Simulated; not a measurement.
System: Bi2Te2Se.

```
Bi Te Se
1.0
     4.28925    0.00000    0.00000
    -2.14463    3.71460    0.00000
     0.00000    0.00000   29.83182
Bi Te Se
6 6 3
Direct
  0.33333 0.66667 0.27223
  0.00000 0.00000 0.60556
  0.66667 0.33333 0.93889
  0.33333 0.66667 0.06111
  0.00000 0.00000 0.39444
  0.66667 0.33333 0.72777
  0.00000 0.00000 0.21304
  0.66667 0.33333 0.54637
  0.33333 0.66667 0.87970
  0.66667 0.33333 0.12030
  0.33333 0.66667 0.45363
  0.00000 0.00000 0.78696
  0.00000 0.00000 0.00000
  0.66667 0.33333 0.33333
  0.33333 0.66667 0.66667
```

Space group R-3m; a cell that goes back to a database of computed crystals (as listed there, or changed since), not necessarily the ambient phase.

All numbers below come from an electronic-structure code, DFT PBEsol, scalar-relativistic, plane waves, PAW.

**What will maps of the valence pseudo-density and electron localisation function show?**

Bi–Te (3.04 Å): ρ at the midpoint is about 0.3 e/Å³; the ELF peaks at about 0.65 in the valence shell of Te, 1.3 Å from its nucleus, and drops to about 0.35 between the two atoms.
Bi–Se (3.07 Å): ρ is about 0.22 e/Å³ halfway; the ELF is about 0.30 at the midpoint.

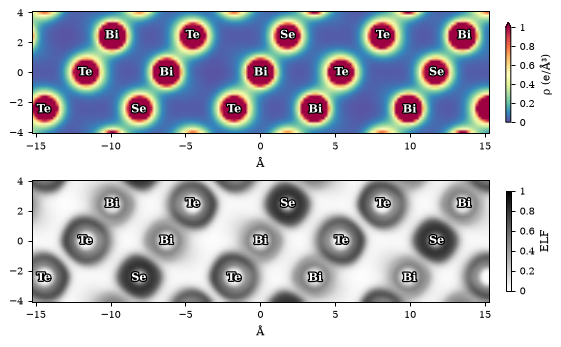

Computed valence pseudo-density and electron localisation function on the (110) plane of the conventional cell, in this order. 

The PBEsol cell relaxation behind this (5 atoms in its input) needed 37 s of wall time on 2 threads of AMD EPYC 9R45 (Zen 5), with a peak memory of 0.84 GiB. Launch command: `dft run input.yaml --threads 2 --pin off --max-ram 5120MiB --backend cpu --events-out ev --progress --plain --runs-dir out`. The host was shared with other jobs. The program was a development build.
